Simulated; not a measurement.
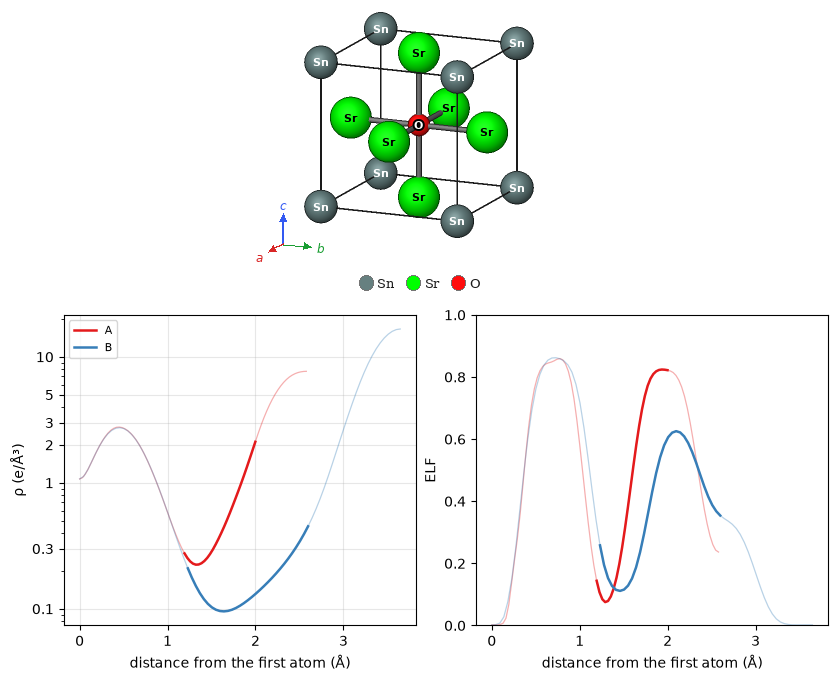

Figure 1: Sr3SnO. Valence pseudo-density and electron localisation function along straight lines between neighbouring atoms. Thin, pale parts lie inside the atomic spheres. The structure is drawn too.

Space group Pm-3m.

These are results of Kohn-Sham DFT of a periodic cell, BLYP with D4, built-in PAW, not measurements.

In a PAW calculation such maps are meaningful between the atoms, not at the nuclei.

```
Sn Sr O
1.0
     5.15693    0.00000    0.00000
     0.00000    5.15693    0.00000
     0.00000    0.00000    5.15693
Sn Sr O
1 3 1
Direct
  0.00000 0.00000 0.00000
  0.50000 0.50000 0.00000
  0.50000 0.00000 0.50000
  0.00000 0.50000 0.50000
  0.50000 0.50000 0.50000
```

### Which curve belongs to which contact (Sr–O and Sr–Sn)? The first atom named is at distance zero.

Curve A: Sr–O (2.58 Å): ρ is about 0.23 e/Å³ halfway; the ELF is about 0.10 at the midpoint; no localised pair shows between them. Curve B: Sr–Sn (3.65 Å): ρ is about 0.11 e/Å³ halfway; the ELF peaks at about 0.65 in the valence shell of Sn, 1.5 Å from its nucleus, and drops to about 0.10 between the two atoms.

The BLYP+D4 cell relaxation behind this (5 atoms in its input) took 16 s (wall time) on 2 threads of Intel Xeon at 2.5 GHz (Skylake/Cascade Lake), with a peak memory of 0.44 GiB. The host was shared, so the time is rough. The program was a development build.
